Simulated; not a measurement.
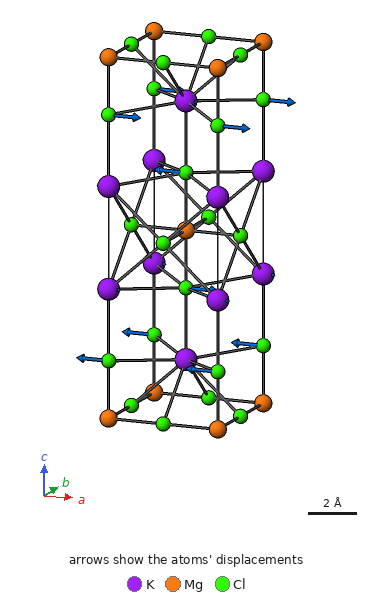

Phonons of solid K₂MgCl₄, space group I4/mmm (No. 139), at the zone centre. The optical levels lie at 50 (×2), 55 (×2), 90 (×2), 94 (×2), 101, 112, 125, 150 (×2), 165, 198, 248, 269 (×2) cm⁻¹. One mode is drawn. The blue arrows give the relative displacements of the atoms. A ball-and-stick model of the conventional cell (2 times the calculation's cell), seen slightly off an axis. Lengths and directions refer to the drawn axes.

These are results of DFT PBE, scalar-relativistic, plane waves, PAW, not measurements. (plane-wave cutoff 420 eV; k-point mesh 6 × 6 × 6; occupations gaussian; smearing width 0.05 eV; no spin polarisation)

Frequencies are those without the non-analytic (LO–TO) term.

> Which of these frequencies is the drawn mode's?

The level at 90 cm⁻¹. This is the E_g mode (doubly degenerate; one member of the set is drawn), optical level 3 of 12, counted from below, Raman-active by symmetry. The Mg and Cl (4c) atoms stay at rest; all motion is along a; atoms of one kind move against one another, with no net shift of any sublattice; the kinetic energy is shared as Cl 98 %, K 2 %.

Run time: the PBE phonon run behind this took 2 min on 2 threads of Arm Neoverse V2, with a peak memory of 0.93 GiB. Launch command: `dft run input.yaml --threads 2 --pin off --max-ram 5120MiB --backend cpu --events-out ev --progress --plain --runs-dir out`. The host was shared, and the program was a development build.
